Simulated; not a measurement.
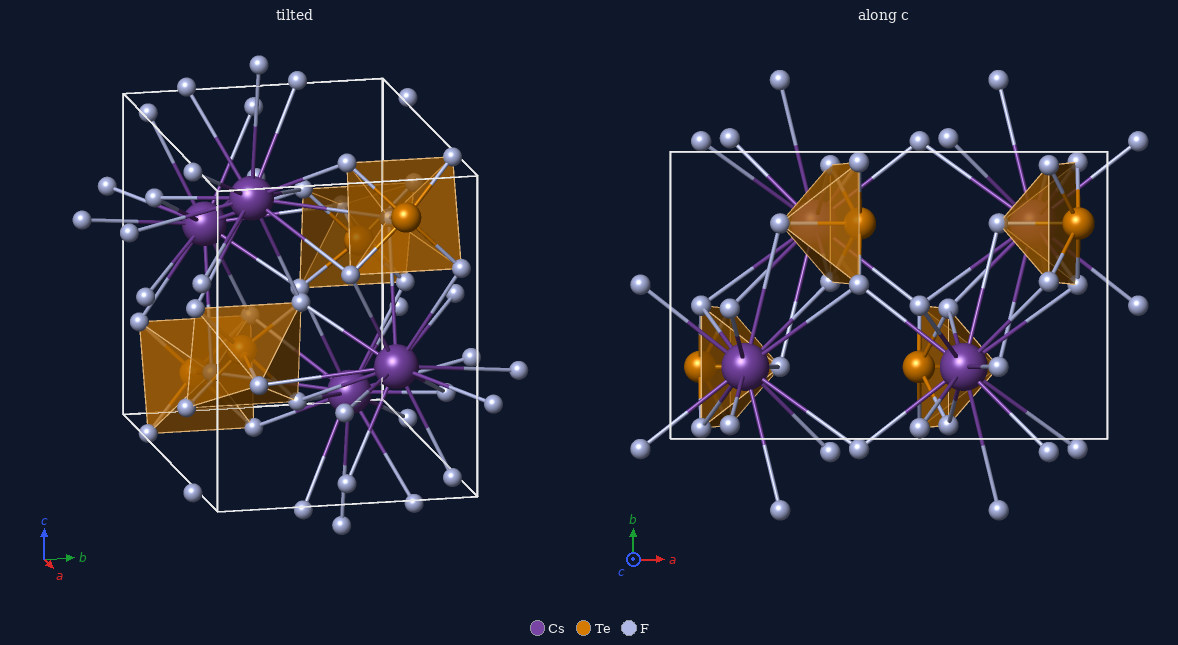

An orthographic polyhedral view of the structure, slightly off an axis and along the c axis. The parallelepiped is the conventional unit cell. A few atoms beyond the faces are included. Cell: a = 10.095 Å, b = 6.625 Å, c = 8.213 Å, α = 90.00°, β = 90.00°, γ = 90.00°.

What is this?

- It has the composition CsTeF5.
- It belongs to space group Pnma (No. 62) and has a primitive orthorhombic lattice.
- Atoms per cell: 28 (4 Cs, 4 Te, 20 F).
- The coordination, counted out to bonding distance, is Cs 13, Te 5 and F 3 to 4 (mean 3.6).

It goes back to a structure listed in the Materials Project. Earlier steps of the study may have refined or changed the cell and positions. It was the input of a calculation with the program.

At this level of theory the cell isn't at rest (force components up to 0.7 eV/Å), so its distances can differ from those at equilibrium, the more so the softer the solid.

The run behind this (28 atoms in its input) took 67 s of wall time on one thread of Intel Xeon Platinum 8259CL (Skylake/Cascade Lake). The host was shared, and the program was a development build.
